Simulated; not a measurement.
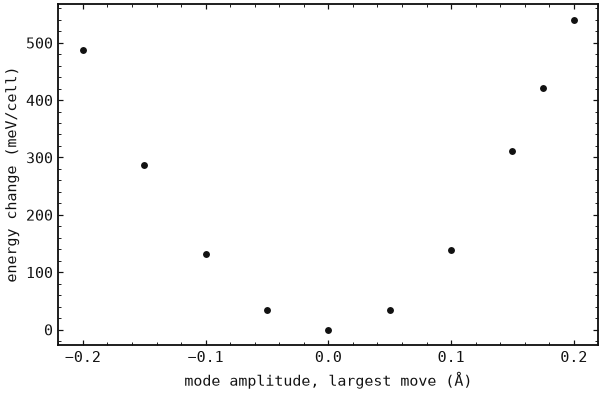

The picture above shows the energy change against mode amplitude for Ru, space group P6_3/mmc (No. 194).

The given structure:
```xyz
2
Lattice="2.7200 0.0000 0.0000 -1.3600 2.3556 0.0000 0.0000 0.0000 4.2968" Properties=species:S:1:pos:R:3 pbc="T T T"
Ru    0.0000    1.5704    1.0742
Ru    1.3600    0.7852    3.2226
```

Displacement pattern for amplitude 1 (x, y, z for each atom, in the order of the cell):
| atom | x | y | z |
| --- | --- | --- | --- |
| Ru1 | 0.71 | 0.71 | 0.00 |
| Ru2 | −0.71 | −0.71 | 0.00 |

Method: a normal mode of the cell frozen into a crystal at growing amplitude, by plane-wave density functional theory with PAW datasets, free energies less that of the undisturbed cell, pressure positive in compression; scalar-relativistic. Level: PBE, no spin polarisation.

wave cutoff 420 eV; k mesh 24×24×14; occupations Gaussian; smearing width 0.15 eV; k shift (0, 0, 0) (mesh steps); start relaxed.

From this curve and the settings, what does the calculation give for the force along the mode and pressure at the same points?

The force along the mode falls from 4.38 eV/Å at mode amplitude −0.200 Å to −4.93 eV/Å at 0.200 Å, and changes sign near 0.000 Å. The pressure goes from 7.529 GPa at mode amplitude −0.200 Å to 6.511 GPa at 0.200 Å, not monotonically, with a low of 0.062 GPa at 0.000 Å.

| mode amplitude, largest move (Å) | force along the mode (eV/Å) | pressure (GPa) |
| --- | --- | --- |
| −0.200 | 4.38 | 7.529 |
| −0.150 | 3.60 | 4.344 |
| −0.100 | 2.56 | 1.975 |
| −0.050 | 1.33 | 0.537 |
| 0.000 | 0.00 | 0.062 |
| 0.050 | −1.40 | 0.522 |
| 0.100 | −2.78 | 1.829 |
| 0.150 | −4.09 | 3.901 |
| 0.175 | −4.60 | 5.163 |
| 0.200 | −4.93 | 6.511 |

Run times: 10 of the runs behind this (PBE single point; inputs of 2 atoms) took 17 to 28 s of wall time each (median 22 s), on 1 to 2 threads of Intel Xeon at 2.5 GHz (Skylake/Cascade Lake) or virtual AMD Turin (Zen 5). Launch command of the longest: `dft run input.yaml --threads 2 --pin off --max-ram 5120MiB --backend cpu --events-out ev --progress --plain --runs-dir out`. The hosts were shared with other jobs. The program was a development build.
